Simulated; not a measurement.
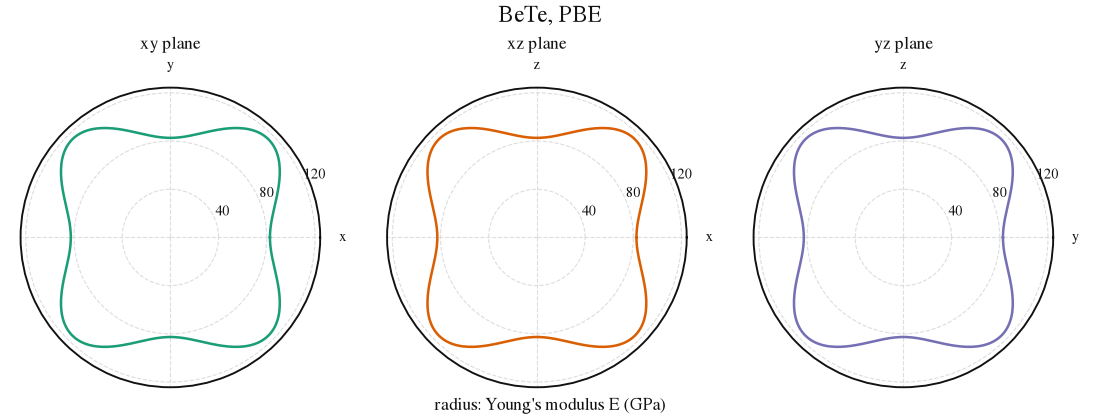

The plot gives the computed Young's modulus as a function of direction in the xy, xz and yz planes for BeTe, space group F-43m (No. 216).

Starting cell:
```
CELL_PARAMETERS angstrom
0.00000 2.77000 2.77000
2.77000 0.00000 2.77000
2.77000 2.77000 0.00000
ATOMIC_POSITIONS crystal
Te 0.75000 0.75000 0.75000
Be 0.00000 0.00000 0.00000
```

Method: plane-wave DFT, no spin polarisation; elastic constants in Voigt order on the axes of the given cell. Level: PBE.

```tsv
setting	value
k mesh	6×6×6
occupations	fixed
potentials	built-in PAW
wave cutoff	420 eV
density cutoff	1680 eV
program settings	xc grid level 2, xc grid task forces
```

This calculation gives: bulk modulus 73.1 GPa, shear modulus 44.1 GPa, least Young's modulus over all directions 82.6 GPa and largest 132.5 GPa.

Now Be is replaced by Cd on all its sites, which gives CdTe in the same structure (cell of 32.92 Å³/atom against 21.25). What happens?

The bulk modulus falls from 73.1 to 54.6 GPa (−25 %), the shear modulus falls from 44.1 to 11.7 GPa (−73 %), the least Young's modulus over all directions falls from 82.6 to 19.0 GPa (−77 %) and the largest falls from 132.5 to 46.7 GPa (−65 %).

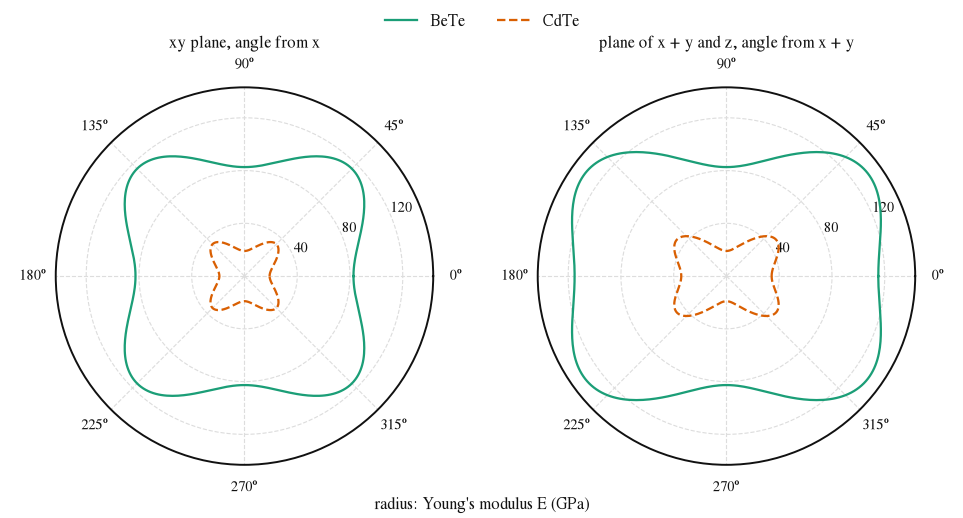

The two results together.

For both, limits of the calculation: cell stressed by over 3 GPa.

Cost: of two timed runs behind this (PBE elastic-constant; inputs of 2 atoms), the shorter took 23 s of wall time and the longer 41 s, on 2 threads of Intel Xeon at 2.5 GHz (Skylake/Cascade Lake) or Intel Xeon at 2.7 GHz. Launch command: `dft run input.yaml --threads 2 --pin off --max-ram 5632MiB --backend cpu --events-out ev --progress --plain --runs-dir out`. The hosts were shared with other jobs. The program was a development build.
